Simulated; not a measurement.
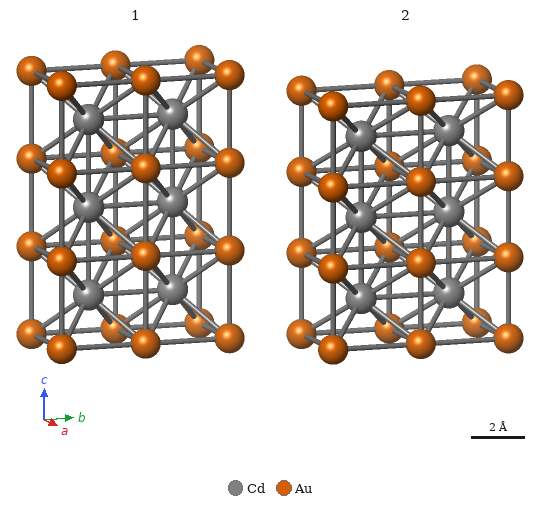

Two geometries of a crystal of CdAu (set up in Pm-3m): one is the relaxed structure, the other was perturbed away from it. The picture is a ball-and-stick view of the cell of the calculation, repeated 1 × 2 × 3 with one cell outlined, seen slightly off an axis.

These are results of an electronic-structure code, DFT PBE, scalar-relativistic, plane waves, PAW, not measurements. Settings: plane-wave cutoff 420 eV; k-point mesh 12 × 12 × 12; occupations gaussian; smearing width 0.1 eV; no spin polarisation.

Which one is perturbed?

Answer. Structure 2 is the perturbed one. Biaxial strain in the a–b plane, +4.5 %, is applied. The c axis and the atoms are relaxed. The energy rises by 3.6 meV per atom. The pressure goes from 0.0 to −0.8 GPa. The principal stresses (compression positive) are 0.0 GPa along c and −1.2 GPa across it. It is metallic before and after. The volume changes by +1.0 %, with a = b 3.388 → 3.541 Å (+4.5 %), c 3.388 → 3.133 Å (−7.5 %). No atom moves by more than 0.005 Å relative to the cell. Some distances before and after: Cd–Cd 3.388 → 3.133 to 3.541 Å, Au–Au 3.388 → 3.133 to 3.541 Å, Au–Cd 2.934 → 2.953 Å. The space group (tolerance 0.01 Å) goes from Pm-3m (No. 221) to P4/mmm (No. 123).

Wall times with 2 atoms in the input, where recorded: PBE single point, 2.6 s; PBE cell relaxation, 73 s. They ran on one thread (processor not recorded). The times give a sense of scale, and aren't a controlled comparison. The program was a development build.
